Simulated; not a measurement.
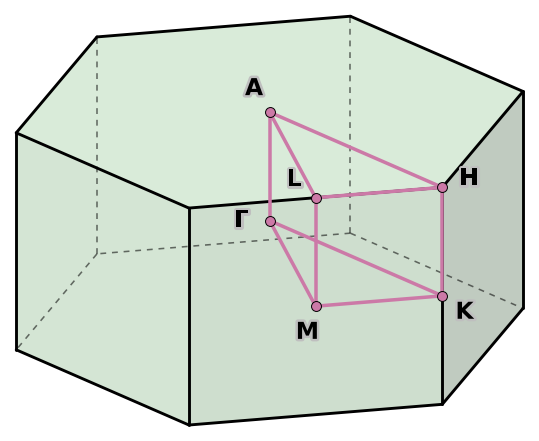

The figure shows the first Brillouin zone with its special points and a band path. Crystal: GaAs, the input geometry of an electronic-structure calculation (not necessarily at equilibrium); the starting structure was generated, so it need not be a known form of this composition. Symmetry computed with spglib at a tolerance of 0.002 Å; standard conventional cell.

Labels and path follow the convention of Hinuma et al. (2017), as computed by seekpath.

Q: Which Bravais lattice has this zone?

A: A primitive hexagonal lattice (hP; extended symbol hP2). The zone is a hexagonal prism in its combinatorial type: 8 faces (6 with 4 edges, 2 with 6 edges), 18 edges, 12 vertices.

Q: Write the standard path through the labelled points.

A: Γ–M–K–Γ–A–L–H–A | L–M | H–K

Cost: the PBE single point behind this (4 atoms in its input) took 1.2 s (wall time) on 4 threads (processor not recorded). The program was a development build.
